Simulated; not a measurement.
# SnS2 (Berndtite-2T) (P-3m1) in the unnamed code: convergence with n extra bands

Aim: find how far n extra bands must go before the results for SnS2 (Berndtite-2T) settle, at PBEsol. This setting moves, with any that are tied to it; all else stays.

All numbers are computed with the unnamed code; they aren't measurements. Logs are shortened: lines on timing, memory, paths and dates and some standing lists are left out, and cuts for length are marked.

## Step 1: Starting point

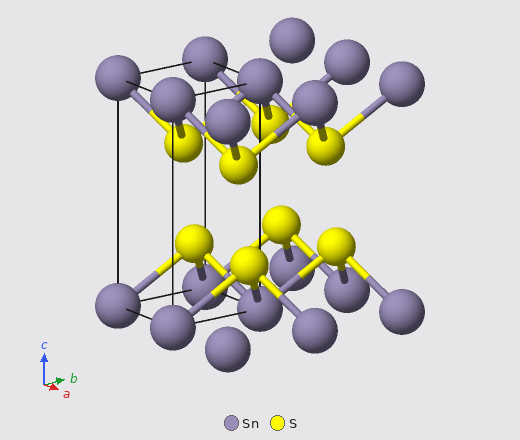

The structure, seen slightly off an axis (tin purple, sulfur yellow).

## Step 2: With n extra bands 1

File input.yaml:

```yaml
crystal:
  lattice:
    - [3.639, 0.0, 0.0]
    - [-1.8195, 3.1514664444, 0.0]
    - [0.0, 0.0, 5.868]
  atoms:
    - { symbol: Sn, position: [0.0, 0.0, 0.0] }
    - { symbol: S, position: [0.6666666667, 0.3333333333, 0.75] }
    - { symbol: S, position: [0.3333333333, 0.6666666667, 0.25] }
hamiltonian:
  xc: pbesol
  pseudopotentials: { kind: paw, source: jth, xc_functional: pbe }
kpoints:
  mp_grid: { grid: [7, 7, 4] }
scf:
  occupations: { method: gaussian, width: 0.1 }
  n_extra_bands: 1
output:
  forces: true
  stress: true
  eigenvalues: true
```

Potentials or basis: JTH PAW.

Run with:

```bash
$ dft run input.yaml --threads 2 --pin off --max-ram 5632MiB --backend cpu --events-out ev --progress --plain --runs-dir out
```

Run time: 42 s. Hardware: 2 threads of Arm Neoverse V2, shared host; peak memory 3.2 GiB.

What came out:

| Quantity | Value |
| --- | --- |
| Free energy | -7711.1424 eV |
| Pressure | 1.2 GPa |
| Largest force | 0.094 eV/Å |
| Band gap on the k mesh | 1.37 eV, indirect (least direct gap 1.83 eV) |

## Step 3: With n extra bands 2

input.yaml, as its differences from that of step 2:

```diff
@@ -16,3 +16,3 @@
   occupations: { method: gaussian, width: 0.1 }
-  n_extra_bands: 1
+  n_extra_bands: 2
 output:
```

Potentials or basis: JTH PAW.

Run with:

```bash
$ dft run input.yaml --threads 2 --pin off --max-ram 5632MiB --backend cpu --events-out ev --progress --plain --runs-dir out
```

Wall time 47 s (2 threads of Arm Neoverse V2, shared host); peak memory 3.2 GiB.

What came out:

```yaml
Free_energy: -7711.1424 eV
Pressure: 1.2 GPa
Largest_force: 0.094 eV/Å
Band_gap_on_the_k_mesh: 1.37 eV, indirect (least direct gap 1.83 eV)
```

## Step 4: With n extra bands 4

input.yaml, as its differences from that of step 3:

```diff
@@ -16,3 +16,3 @@
   occupations: { method: gaussian, width: 0.1 }
-  n_extra_bands: 2
+  n_extra_bands: 4
 output:
```

Run with:

```bash
$ dft run input.yaml --threads 2 --pin off --max-ram 5632MiB --backend cpu --events-out ev --progress --plain --runs-dir out
```

Run time: 46 s. Hardware: 2 threads of Arm Neoverse V2, shared host; peak memory 3.3 GiB.

Results:

* Free energy: -7711.1424 eV
* Pressure: 1.2 GPa
* Largest force: 0.094 eV/Å
* Band gap on the k mesh: 1.37 eV, indirect (least direct gap 1.83 eV)

## Step 5: With n extra bands 8

input.yaml, as its differences from that of step 4:

```diff
@@ -16,3 +16,3 @@
   occupations: { method: gaussian, width: 0.1 }
-  n_extra_bands: 4
+  n_extra_bands: 8
 output:
```

Run with:

```bash
$ dft run input.yaml --threads 2 --pin off --max-ram 5632MiB --backend cpu --events-out ev --progress --plain --runs-dir out
```

Run time: 70 s. Hardware: 2 threads of Arm Neoverse V2, shared host; peak memory 3.6 GiB.

Results (log left out):

* Free energy: -7711.1424 eV
* Pressure: 1.2 GPa
* Largest force: 0.094 eV/Å
* Band gap on the k mesh: 1.37 eV, indirect (least direct gap 1.83 eV)

## Step 6: With n extra bands 16

input.yaml, as its differences from that of step 5:

```diff
@@ -16,3 +16,3 @@
   occupations: { method: gaussian, width: 0.1 }
-  n_extra_bands: 8
+  n_extra_bands: 16
 output:
```

Potentials or basis: JTH PAW.

Run with:

```bash
$ dft run input.yaml --threads 2 --pin off --max-ram 5632MiB --backend cpu --events-out ev --progress --plain --runs-dir out
```

It took 70 s on 2 threads of Arm Neoverse V2, shared host; peak memory 4.2 GiB.

Results (log left out):

| Property | Result |
| --- | --- |
| Free energy | -7711.1424 eV |
| Pressure | 1.2 GPa |
| Largest force | 0.094 eV/Å |
| Band gap on the k mesh | 1.37 eV, indirect (least direct gap 1.83 eV) |

## Step 7: With n extra bands 32

input.yaml, as its differences from that of step 6:

```diff
@@ -16,3 +16,3 @@
   occupations: { method: gaussian, width: 0.1 }
-  n_extra_bands: 16
+  n_extra_bands: 32
 output:
```

Potentials or basis: JTH PAW.

Run with:

```bash
$ dft run input.yaml --threads 2 --pin off --max-ram 5632MiB --backend cpu --events-out ev --progress --plain --runs-dir out
```

Output:

```text
Warning: the checks of this Sn dataset prove no rule for summing its radial tables, as where they were carried onto another mesh than they were made on, and Gregory's rule is taken, under which a leading mesh point left out moves its sums only by what lay on the interval it spanned. That does not make them correct, and they differ from Quantum ESPRESSO's on this file; a re-export a fraction of a mesh step off can move them. hamiltonian.pseudopotentials.radial_quadrature: simpson_from_first_knot sums it by `pw.x`'s rule; on a PAW file no value gives `pw.x`'s numbers. What more to know: hamiltonian.pseudopotentials.radial_quadrature, in the input reference
Warning: the checks of this S dataset prove no rule for summing its radial tables, as where they were carried onto another mesh than they were made on, and Gregory's rule is taken, under which a leading mesh point left out moves its sums only by what lay on the interval it spanned. That does not make them correct, and they differ from Quantum ESPRESSO's on this file; a re-export a fraction of a mesh step off can move them. hamiltonian.pseudopotentials.radial_quadrature: simpson_from_first_knot sums it by `pw.x`'s rule; on a PAW file no value gives `pw.x`'s numbers. What more to know: hamiltonian.pseudopotentials.radial_quadrature, in the input reference
Warning: RAYON_NUM_THREADS=2 ignored (pool sized by the plan → 2); use --threads N
scf.n_extra_bands = 32 over 13 filled bands (N_el = 26.0): the run solves 45 bands
Engine: dft, aarch64-unknown-linux-gnu
Pseudopotentials: kind: paw
Pseudopotential: Sn, paw, valence charge 14, recommended cutoff 6600 eV (normal), Sn.paw
Pseudopotential: S, paw, valence charge 6, recommended cutoff 780 eV (normal), S.paw
Functional definition: PBEsol
  exchange = pbesol_x
  correlation = pbesol_c
Crystal: 3 atoms, lattice volume = 67.295 Å³
Basis set: ecut = 6600 eV, 81881 PW (Γ), exchange–correlation on 200×200×320 points (8 copies of the dense FFT grid, shifted against one another)
Bands: 45, of which v1, the nominal top of the filled ones, is band 13 counted from 1 (12 counted from 0)
Symmetry: 12 space group operations
Space group: P-3m1 (ITA 164), of the structure as read, at distance tolerance 4.1e-5 Å
k-points: 28 of 196
Non-local potential: Sn, projectors of the file, l = 0: 2, l = 1: 2, l = 2: 2
Non-local potential: S, projectors of the file, l = 0: 2, l = 1: 2
PAW form: soft (Blöchl's): semilocal exchange-correlation on the pseudo side does not see the compensation charge
PAW frozen core: Sn, regenerated for the run's functional, and the local potential with it (the file was generated under x = pbe(κ = 0.804, μ = 0.2195149727645171), c = pbe(β = 0.06672455060314922))
PAW frozen core: S, regenerated for the run's functional, and the local potential with it (the file was generated under x = pbe(κ = 0.804, μ = 0.2195149727645171), c = pbe(β = 0.06672455060314922))
PAW one-centre angular grid: Sn, 590 points (default); XC on 96 Gauss nodes
PAW one-centre angular grid: S, 110 points (default); XC on 64 Gauss nodes
Initial density: superposition of atomic densities (chi_scale 0.1, normalization cell, long waves kept (reshape's long-wave potential 0.08 eV rms))
Initial wavefunctions: pseudopotential atomic-orbital guess
Functional: x = pbesol(κ = 0.804, μ = 0.12345679012345678), c = pbesol(β = 0.046)
SCF iter   1: F=—  HF=-7711.671893 eV  |F-HF|=—  |Δ(HF+E_count)|=         —  Δρ=5.89e-2  dr2=1.67e0  ethr=3.10e-3  ⟨swp⟩=9.1  Hψ=9932  notcnv=0  defer=458
preconditioner: auto → Resta (q_TF=auto, 2.328 Å⁻¹)  ε∞=1.6  [insulator: Δε(μ)=1.274 eV  Ē_g=29.133 eV  σ=0.100 eV  W_gap=1.00  n_scr=22 (ndim 8)  ℏωp=23.1 eV  f_vac=0.009  D(μ)=0.00/eV (n_scr^D=0)  ε∞_Penn≈1.6]
SCF iter   2: F=—  HF=-7711.195045 eV  |F-HF|=—  |Δ(HF+E_count)|=   4.77e-1  Δρ=2.58e-2  dr2=1.44e-1  ethr=3.10e-3  ⟨swp⟩=2.0  Hψ=1632  notcnv=0  defer=738
SCF iter   3: F=—  HF=-7711.147126 eV  |F-HF|=—  |Δ(HF+E_count)|=   4.79e-2  Δρ=8.72e-3  dr2=1.87e-2  ethr=5.54e-4  ⟨swp⟩=2.0  Hψ=636  notcnv=0  defer=746
SCF iter   4: F=—  HF=-7711.142250 eV  |F-HF|=—  |Δ(HF+E_count)|=   4.88e-3  Δρ=6.83e-4  dr2=2.70e-4  ethr=7.18e-5  ⟨swp⟩=2.0  Hψ=738  notcnv=0  defer=746
SCF iter   5: F=—  HF=-7711.142336 eV  |F-HF|=—  |Δ(HF+E_count)|=   8.62e-5  Δρ=1.42e-4  dr2=1.26e-5  ethr=1.04e-6  ⟨swp⟩=2.7  Hψ=935  notcnv=0  defer=746
SCF iter   6: F=—  HF=-7711.142350 eV  |F-HF|=—  |Δ(HF+E_count)|=   1.41e-5  Δρ=2.91e-5  dr2=3.18e-7  ethr=4.85e-8  ⟨swp⟩=2.4  Hψ=852  notcnv=0  defer=746
SCF iter   7: F=-7711.142351 eV  HF=-7711.142351 eV  |F-HF|=1.04e-8  |Δ(HF+E_count)|=   3.24e-7  Δρ=4.07e-6  dr2=9.70e-9  ethr=3.85e-10  ⟨swp⟩=19.1  Hψ=11426  notcnv=0
SCF 1 converged in 7 iterations: F = -7711.142351 eV  dr2 = 9.70e-9
SCF converged after 7 iterations
Free energy (F): -7711.142351 eV
Harris-Foulkes:  -7711.142351 eV  (|F-HF|=1.04e-8)
Internal energy: -7711.142351 eV  (E = F + TS)
E sigma→0 (E₀):  -7711.142351 eV
Fermi energy:    7.116426 eV
--- Per-component energies (eV) ---
  E_band       = -121.437518
  E_kinetic    = 562.378667
  E_local      = -2549.537096  (includes V_loc(G=0)·N_el)
  E_nonlocal   = 839.444263
  E_hartree    = 971.245611
  E_xc         = -383.483418
  E_vxc        = -329.014033  (∫ρ·V_xc dr)
  E_paw        = -5551.940641  (= ΣΔE_a)
  E_vpaw       = -587.196568  (= ΣTr[D̂ρ^β])
  E_aug_tail   = -0.000004  (compensation charges beyond the density's cutoff)
  E_ewald      = -1599.657904
  E_core_change = 0.408173  (= ΣΔE_core)
  E_smearing   = -0.000000  (= −TS)
  E_closure    = -0.000000  (closes the sum)
  Σ components = -7711.142351   (vs F -7711.142351, Δ=0.00e0)
--- Forces (eV/Å), atoms counted from 1 ---
  atom   1  Sn     0.00000000    -0.00000000     0.00000000
  atom   2  S     -0.00000000    -0.00000000    -0.09385473
  atom   3  S      0.00000000     0.00000000     0.09385473
  max |Σ_I F_I| component: 4.93e-32 eV/Å
--- Stress (GPa, compression-positive) ---
        1.154858       0.000000       0.000000
        0.000000       1.154858      -0.000000
        0.000000      -0.000000       1.210167
  P = ⅓ Tr σ = 1.1733 GPa (11.733 kbar)
--- Band table (eV; the first three rows and the last of 28) ---
  k-point 0: bands = ["-14.4539", "-14.4539", "-14.4140", "-14.3829", "-14.3829", "-7.4710", "-5.3475", "0.7125", "5.7742", "5.7742", "6.0727", "6.0727", "6.4381", "8.3049", "9.9368", "11.7787", "11.7787", "15.2268", "15.8282", "15.8282", "16.8977", "17.4922", "17.4922", "17.8859", "18.3835", "18.3835", "19.8940", "20.3841", "24.6355", "24.6355", "26.3244", "26.5332", "27.8786", "27.8786", "29.5308", "29.5308", "30.3766", "30.3766", "30.9509", "32.8271", "36.1159", "36.2144", "36.2144", "36.2514", "36.2514"]
  k-point 1: bands = ["-14.4539", "-14.4539", "-14.4139", "-14.3829", "-14.3829", "-7.3903", "-5.5361", "1.1921", "5.3955", "5.7227", "5.7227", "6.1510", "6.1510", "9.0271", "9.9831", "11.6412", "11.6412", "15.2328", "15.5028", "15.5028", "16.2441", "18.0879", "18.0879", "18.3589", "19.0632", "19.1070", "19.1070", "22.3007", "23.0965", "23.0965", "24.5486", "26.3154", "26.3154", "28.5869", "29.4884", "30.6927", "30.6927", "32.7015", "32.9489", "32.9489", "35.0425", "35.9990", "35.9990", "36.5244", "36.5244"]
  k-point 2: bands = ["-14.4539", "-14.4539", "-14.4138", "-14.3830", "-14.3830", "-7.2952", "-5.7314", "1.8363", "4.4355", "5.6855", "5.6855", "6.2155", "6.2155", "9.5083", "10.0190", "11.5122", "11.5122", "15.0545", "15.2581", "15.2581", "16.0626", "18.4868", "18.9797", "19.1100", "19.1100", "19.6185", "19.6185", "21.8450", "21.8450", "22.7331", "24.8877", "24.8877", "25.9688", "27.2653", "28.5832", "33.1407", "33.1407", "33.6837", "33.6980", "33.6980", "33.8044", "35.8244", "35.8244", "36.5615", "36.5615"]
  k-point 27: bands = ["-14.4960", "-14.4580", "-14.3958", "-14.3778", "-14.3545", "-5.1698", "-4.7668", "-0.6584", "2.0701", "2.4721", "3.1606", "5.9364", "6.1041", "9.3619", "11.5550", "11.9513", "13.3544", "14.7125", "15.3805", "15.4018", "16.4240", "18.6449", "18.9368", "21.5387", "22.5018", "23.6865", "23.7298", "24.1287", "24.3172", "25.9203", "26.0315", "26.8564", "27.8602", "27.9562", "28.5363", "29.1606", "30.0543", "30.4625", "31.3528", "31.7263", "31.7512", "33.1030", "33.4335", "34.7969", "35.7719"]
```

It took 94 s on 2 threads of Arm Neoverse V2, shared host; peak memory 4.7 GiB.

Results:

```
Free energy            : -7711.1424 eV
Pressure               : 1.2 GPa
Largest force          : 0.094 eV/Å
Band gap on the k mesh : 1.37 eV, indirect (least direct gap 1.83 eV)
```

## Step 8: Summary

| n extra bands | energy less the tightest run, at zero smearing (meV/atom) | SCF cycles | CPU time (s) | peak memory (GiB) |
| --- | --- | --- | --- | --- |
| 1 | 0.00 | 8 | 84 | 3.2 |
| 2 | 0.00 | 8 | 94 | 3.2 |
| 4 | 0.00 | 8 | 90 | 3.3 |
| 8 | 0.00 | 8 | 140 | 3.6 |
| 16 | 0.00 | 7 | 140 | 4.2 |
| 32 | 0.00 | 7 | 190 | 4.7 |

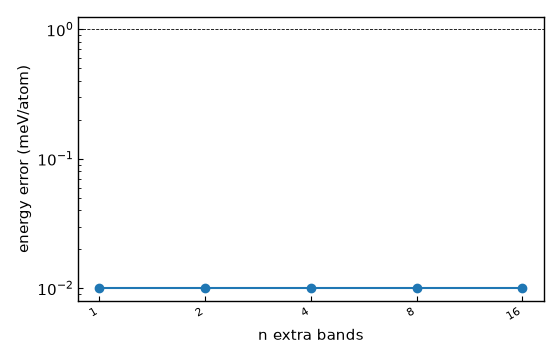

Size of the energy error against the tightest run, which is left out; errors under 0.01 meV/atom are drawn at 0.01, and the dashed line marks 1 meV/atom.

Against the tightest run, the energy stays within 1 meV/atom from 1 on. The tightest run that finished is the yardstick and may itself not be fully converged.

Caveats: odd divisions of the mesh miss points on the zone boundary, where band edges often lie, so the gap on the mesh can be too wide; spin-orbit coupling is left out, which moves the levels of the heavy elements; this functional lacks dispersion, which binds the layers, so pressure and spacing across them come out too large.
